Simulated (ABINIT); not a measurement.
## Geometry relaxation of TiW (part 1 of 3)

The run: geometry relaxation of TiW (Cmmm, 2 atoms in the cell). Method and program: Kohn-Sham DFT of a periodic cell, LDA, JTH PAW LDA v2.0, no spin polarisation (ABINIT 10.8.3).

The structure derives from a Materials Project entry.

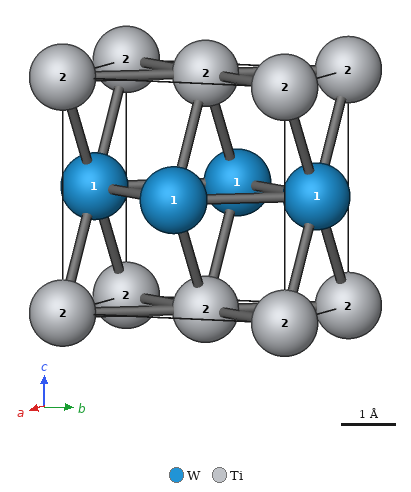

*The starting structure (ball-and-stick view of the cell 2 times as large as that of the calculation, set on its symmetry axes, seen slightly off an axis; atoms are numbered from 1 in the order of the input).*

Near neighbours in the crystal (not all of them lie inside the picture): W has 4 Ti at 2.74 Å and 4 W at 2.76 Å; Ti has 4 Ti at 2.76 Å and 4 W at 2.74 Å.

Summary

- outcome: converged
- space group (tolerance 0.01 Å): Cmmm (65)
- electrons treated: 26
- free energy: −3484.9252 eV
- Fermi energy: 9.015 eV
- gap on the k-point mesh: none (metallic)
- pressure: 0.00 GPa
- final volume: 30.48 Å³
- largest force (length of the vector) at the end: under 0.001 eV/Å
- final cell: a = 2.729 Å, b = 2.729 Å, c = 4.358 Å, α = 90.00°, β = 90.00°, γ = 110.13°
- hardware: 1 thread of Arm Neoverse V1, 24 GiB of memory available, shared host
- wall time: 5.2 min
- peak memory: 0.14 GiB

Notes

Spin–orbit coupling is left out, which matters for W.

Input
```
# Pseudopotentials
pp_dirpath "./"
pseudos "W.LDA_PW-JTH.xml, Ti.LDA_PW-JTH.xml"

# Structure
acell 3*1.0 Angstrom
rprim
     1.5937252200    -2.2546343387     0.0000000000
     1.5937252200     2.2546343387     0.0000000000
     0.0000000000     0.0000000000     4.4681168022
ntypat 2
znucl 74 22
natom 2
typat 1 2
xred
     0.5000000000     0.5000000000     0.5000000000
     0.0000000000     0.0000000000     0.0000000000
chkprim 0
chksymtnons 0
tolsym 1.0e-6

# Plane-wave basis
ecut 16.0
pawecutdg 32.0

# k points
kptopt 1
ngkpt 10 10 6
nshiftk 1
shiftk 0.0 0.0 0.0

# Exchange and correlation
ixc 7

# Bands and occupations
nband 17
occopt 3
tsmear 0.05 eV

# SCF cycle
nstep 100
tolvrs 1.0e-9

# Output
iomode 3
prtwf 0
prtden 0
prteig 0
prtebands 0

# Relaxation
ionmov 22
ntime 60
tolmxf 5.0e-5
optcell 2
dilatmx 1.08
ecutsm 0.5
```

Launch command:
```bash
abinit run.abi > log 2>&1
```

Log
```
.Version 10.8.3 of ABINIT
 Symmetries : space group Cm m m (# 65); Bravais oC (1-face-center ortho.)
================================================================================
 Values of the parameters that define the memory need of the present run
     intxc =       0    ionmov =      22      iscf =      17    lmnmax =      18
     lnmax =       6     mgfft =      36  mpssoang =       3    mqgrid =    3001
     natom =       2  nloc_mem =       2    nspden =       1   nspinor =       1
    nsppol =       1      nsym =       8    n1xccc =       1    ntypat =       2
    occopt =       3   xclevel =       1
       mpw =         850          nfft =       20736          nkpt =         124
 PAW method is used; the additional fine FFT grid is defined by:
   mgfftf=        48    nfftf =     43200
================================================================================
================================================================================

--------------------------------------------------------------------------------
------------- Echo of variables that govern the present computation ------------
--------------------------------------------------------------------------------
 -outvars: echo values of preprocessed input variables --------
            acell      1.8897261259E+00  1.8897261259E+00  1.8897261259E+00 Bohr
              amu      1.83850000E+02  4.78800000E+01
          chkprim           0
      chksymtnons           0
          dilatmx      1.08000000E+00
             ecut      1.60000000E+01 Hartree
           ecutsm      5.00000000E-01 Hartree
           ionmov          22
                       outvar_i_n : Printing only first  50 k-points.
              ixc           7
                       outvar_i_n : Printing only first  50 k-points.
         kptrlatt       10    0    0      0   10    0      0    0    6
          kptrlen      5.06611023E+01
            natom           2
            nband          17
            ngfft          24      24      36
          ngfftdg          30      30      48
             nkpt         124
            nstep         100
             nsym           8
            ntime          60
           ntypat           2
                       prtocc : prtvol=0, do not print more k-points.
           occopt           3
          optcell           2
        pawecutdg      3.20000000E+01 Hartree
           prtden           0
        prtebands           0
           prteig           0
            prtwf           0
            rprim      1.5937252200E+00 -2.2546343387E+00  0.0000000000E+00
                       1.5937252200E+00  2.2546343387E+00  0.0000000000E+00
                       0.0000000000E+00  0.0000000000E+00  4.4681168022E+00
          spgroup          65
           tolsym      1.00000000E-06
           tolvrs      1.00000000E-09
           tsmear      1.83746611E-03 Hartree
            typat      1  2
           useylm           1
                       outvars : Printing only first  50 k-points.
           xangst      1.5937252200E+00 -1.0984454155E-16  2.2340584011E+00
                       0.0000000000E+00  0.0000000000E+00  0.0000000000E+00
            xcart      3.0117041858E+00 -2.0757609996E-16  4.2217585274E+00
                       0.0000000000E+00  0.0000000000E+00  0.0000000000E+00
             xred      5.0000000000E-01  5.0000000000E-01  5.0000000000E-01
                       0.0000000000E+00  0.0000000000E+00  0.0000000000E+00
            znucl       74.00000   22.00000

================================================================================

 chkinp: Checking input parameters for consistency.

================================================================================
== DATASET  1 ==================================================================

--- !DatasetInfo
iteration_state: {dtset: 1, }
dimensions: {natom: 2, nkpt: 124, mband: 17, nsppol: 1, nspinor: 1, nspden: 1, mpw: 850, }
cutoff_energies: {ecut:  16.0, pawecutdg:  32.0, }
electrons: {nelect:   2.60000000E+01, charge:   0.00000000E+00, occopt:   3.00000000E+00, tsmear:   1.83746611E-03, }
meta: {optdriver: 0, ionmov: 22, optcell: 2, iscf: 17, paral_kgb: 0, }
...

 Exchange-correlation functional for the present dataset will be:
  LDA: Perdew-Wang 92 LSD fit to Ceperley-Alder data - ixc=7
  J.P.Perdew and Y.Wang, PRB 45, 13244 (1992)

 Real(R)+Recip(G) space primitive vectors, cartesian coordinates (Bohr,Bohr^-1):
 R(1)=  3.0117042 -4.2606414  0.0000000  G(1)=  0.1660190 -0.1173532  0.0000000
 R(2)=  3.0117042  4.2606414  0.0000000  G(2)=  0.1660190  0.1173532  0.0000000
 R(3)=  0.0000000  0.0000000  8.4435171  G(3)=  0.0000000  0.0000000  0.1184341
 Unit cell volume ucvol=  2.1669090E+02 bohr^3
 Angles (23,13,12)=  9.00000000E+01  9.00000000E+01  1.09489588E+02 degrees

 Coarse grid specifications (used for wave-functions):

 getcut: wavevector=  0.0000  0.0000  0.0000  ngfft=  24  24  36
         ecut(hartree)=     18.662   => boxcut(ratio)=   2.19245

 Fine grid specifications (used for densities):

 getcut: wavevector=  0.0000  0.0000  0.0000  ngfft=  30  30  48
         ecut(hartree)=     37.325   => boxcut(ratio)=   2.06706

--- Pseudopotential description ------------------------------------------------
- pspini: atom type   1  psp file is ./W.LDA_PW-JTH.xml
 Pseudopotential format is: paw10
 basis_size (lnmax)=  6 (lmn_size= 18), orbitals=   0   0   1   1   2   2
 Spheres core radius: rc_sph= 2.41188978
 Shapefunction is BESSEL type: shapef(r,l)=aa(1,l)*jl(q(1,l)*r)+aa(2,l)*jl(q(2,l)*r)
 Radius for shape functions =  2.10354610
 Compensation charge density is not taken into account in XC energy/potential

- pspini: atom type   2  psp file is ./Ti.LDA_PW-JTH.xml
 Pseudopotential format is: paw10
 basis_size (lnmax)=  6 (lmn_size= 18), orbitals=   0   0   1   1   2   2
 Spheres core radius: rc_sph= 2.30802695
 Shapefunction is BESSEL type: shapef(r,l)=aa(1,l)*jl(q(1,l)*r)+aa(2,l)*jl(q(2,l)*r)
 Radius for shape functions =  2.01037111
 Compensation charge density is not taken into account in XC energy/potential

   1.85007390E+03                                ecore*ucvol(ha*bohr**3)
--------------------------------------------------------------------------------

================================================================================

=== [ionmov=22] Limited-memory Broyden-Fletcher-Goldfarb-Shanno method
================================================================================

--- Iteration: ( 1/60) Internal Cycle: (1/1)
--------------------------------------------------------------------------------

---SELF-CONSISTENT-FIELD CONVERGENCE--------------------------------------------

--- !BeginCycle
iteration_state: {dtset: 1, itime: 1, icycle: 1, }
solver: {iscf: 17, nstep: 100, nline: 4, wfoptalg: 10, }
tolerances: {tolvrs: 1.00E-09, }
...

     iter   Etot(hartree)      deltaE(h)  residm     nres2
 ETOT  1  -124.09080516728    -1.241E+02 1.161E+01 8.439E+00
 ETOT  2  -128.20784371663    -4.117E+00 2.791E-01 3.178E+01
 ETOT  3  -128.09282189439     1.150E-01 6.435E-02 5.585E+00
 ETOT  4  -128.08332939666     9.492E-03 4.690E-02 4.817E+00
 ETOT  5  -128.06714799371     1.618E-02 3.385E-02 6.650E-01
 ETOT  6  -128.06728389590    -1.359E-04 1.161E-02 2.604E-01
 ETOT  7  -128.06665693880     6.270E-04 4.261E-03 2.608E-02
 ETOT  8  -128.06661193580     4.500E-05 4.071E-03 1.300E-03
 ETOT  9  -128.06660911141     2.824E-06 2.707E-03 2.225E-05
 ETOT 10  -128.06660916207    -5.066E-08 2.400E-03 4.654E-06
 ETOT 11  -128.06660913768     2.439E-08 1.972E-03 1.753E-07
 ETOT 12  -128.06660913796    -2.777E-10 2.114E-03 2.373E-08
 ETOT 13  -128.06660913802    -6.315E-11 1.544E-03 2.225E-09
 ETOT 14  -128.06660913802     4.547E-13 1.774E-03 1.353E-10

 At SCF step   14       nres2   =  1.35E-10 < tolvrs=  1.00E-09 =>converged.

 Cartesian components of stress tensor (hartree/bohr^3)
  sigma(1 1)=  3.54110443E-04  sigma(3 2)=  0.00000000E+00
  sigma(2 2)=  3.24990826E-04  sigma(3 1)=  0.00000000E+00
  sigma(3 3)=  3.61113463E-04  sigma(2 1)=  0.00000000E+00

--- !ResultsGS
iteration_state: {dtset: 1, itime: 1, icycle: 1, }
comment   : Summary of ground state results
lattice_vectors:
- [  3.0117042,  -4.2606414,   0.0000000, ]
- [  3.0117042,   4.2606414,   0.0000000, ]
- [  0.0000000,   0.0000000,   8.4435171, ]
lattice_lengths: [   5.21761,    5.21761,    8.44352, ]
lattice_angles: [ 90.000,  90.000, 109.490, ] # degrees, (23, 13, 12)
lattice_volume:   2.1669090E+02
convergence: {deltae:  4.547E-13, res2:  1.353E-10, residm:  1.774E-03, diffor: null, }
etotal    :  -1.28066609E+02
entropy   :   0.00000000E+00
fermie    :   3.08597032E-01
cartesian_stress_tensor: # hartree/bohr^3
- [  3.54110443E-04,   0.00000000E+00,   0.00000000E+00, ]
- [  0.00000000E+00,   3.24990826E-04,   0.00000000E+00, ]
- [  0.00000000E+00,   0.00000000E+00,   3.61113463E-04, ]
pressure_GPa:  -1.0201E+01
xred      :
- [  5.0000E-01,   5.0000E-01,   5.0000E-01,  W]
- [  0.0000E+00,   0.0000E+00,   0.0000E+00, Ti]
cartesian_forces: # hartree/bohr
- [ -0.00000000E+00,  -0.00000000E+00,  -0.00000000E+00, ]
- [ -0.00000000E+00,  -0.00000000E+00,  -0.00000000E+00, ]
force_length_stats: {min:   0.00000000E+00, max:   0.00000000E+00, mean:   0.00000000E+00, }
...

 Integrated electronic density in atomic spheres:
 ------------------------------------------------
 Atom  Sphere_radius  Integrated_density
    1        2.41189         11.73195120
    2        2.30803         10.29389041

---OUTPUT-----------------------------------------------------------------------

 Cartesian coordinates (xcart) [bohr]
  3.01170418575213E+00 -2.07576099963680E-16  4.22175852736244E+00
  0.00000000000000E+00  0.00000000000000E+00  0.00000000000000E+00
 Reduced coordinates (xred)
  5.00000000000000E-01  5.00000000000000E-01  5.00000000000000E-01
  0.00000000000000E+00  0.00000000000000E+00  0.00000000000000E+00
 Cartesian forces (fcart) [Ha/bohr]; max,rms= 0.00000E+00 0.00000E+00 (free atoms)
 -0.00000000000000E+00 -0.00000000000000E+00 -0.00000000000000E+00
 -0.00000000000000E+00 -0.00000000000000E+00 -0.00000000000000E+00
 Gradient of E wrt nuclear positions in reduced coordinates (gred)
 -0.00000000000000E+00  0.00000000000000E+00  0.00000000000000E+00
 -0.00000000000000E+00  0.00000000000000E+00  0.00000000000000E+00
 Scale of Primitive Cell (acell) [bohr]
  1.88972612590778E+00  1.88972612590778E+00  1.88972612590778E+00
 Real space primitive translations (rprimd) [bohr]
  3.01170418575213E+00 -4.26064141421021E+00  0.00000000000000E+00
  3.01170418575213E+00  4.26064141421021E+00  0.00000000000000E+00
  0.00000000000000E+00  0.00000000000000E+00  8.44351705472488E+00
 Unitary Cell Volume (ucvol) [Bohr^3]=  2.16690902116496E+02
 Angles (23,13,12)= [degrees]
  9.00000000000000E+01  9.00000000000000E+01  1.09489587783916E+02
 Lengths [Bohr]
  5.21760743664757E+00  5.21760743664757E+00  8.44351705472488E+00
 Stress tensor in cartesian coordinates (strten) [Ha/bohr^3]
  3.54110442542341E-04  0.00000000000000E+00  0.00000000000000E+00
  0.00000000000000E+00  3.24990826232413E-04  0.00000000000000E+00
  0.00000000000000E+00  0.00000000000000E+00  3.61113462730919E-04
 Total energy (etotal) [Ha]= -1.28066609138023E+02

--- Iteration: ( 2/60) Internal Cycle: (1/1)
--------------------------------------------------------------------------------

---SELF-CONSISTENT-FIELD CONVERGENCE--------------------------------------------

--- !BeginCycle
iteration_state: {dtset: 1, itime: 2, icycle: 1, }
solver: {iscf: 17, nstep: 100, nline: 4, wfoptalg: 10, }
tolerances: {tolvrs: 1.00E-09, }
...

     iter   Etot(hartree)      deltaE(h)  residm     nres2
 ETOT  1  -128.07806622184    -1.281E+02 3.327E+04 3.280E+00
 ETOT  2  -128.07262887148     5.437E-03 1.747E+01 1.668E+00
 ETOT  3  -128.07372033728    -1.091E-03 4.711E+00 2.455E+00
 ETOT  4  -128.06817645294     5.544E-03 4.245E-01 1.149E-01
 ETOT  5  -128.06825467753    -7.822E-05 1.031E-01 5.254E-04
 ETOT  6  -128.06827199316    -1.732E-05 2.380E-02 4.315E-05
 ETOT  7  -128.06827218105    -1.879E-07 1.236E-03 5.517E-06
 ETOT  8  -128.06827219328    -1.224E-08 1.604E-03 1.235E-06
 ETOT  9  -128.06827219123     2.057E-09 5.823E-04 1.452E-08
 ETOT 10  -128.06827219133    -1.003E-10 4.783E-04 1.041E-09
 ETOT 11  -128.06827219133    -4.690E-12 3.518E-04 1.235E-10

 At SCF step   11       nres2   =  1.23E-10 < tolvrs=  1.00E-09 =>converged.

 Cartesian components of stress tensor (hartree/bohr^3)
  sigma(1 1)=  1.51530890E-04  sigma(3 2)=  0.00000000E+00
  sigma(2 2)=  1.10432754E-04  sigma(3 1)=  0.00000000E+00
  sigma(3 3)=  1.67613943E-04  sigma(2 1)=  0.00000000E+00
```
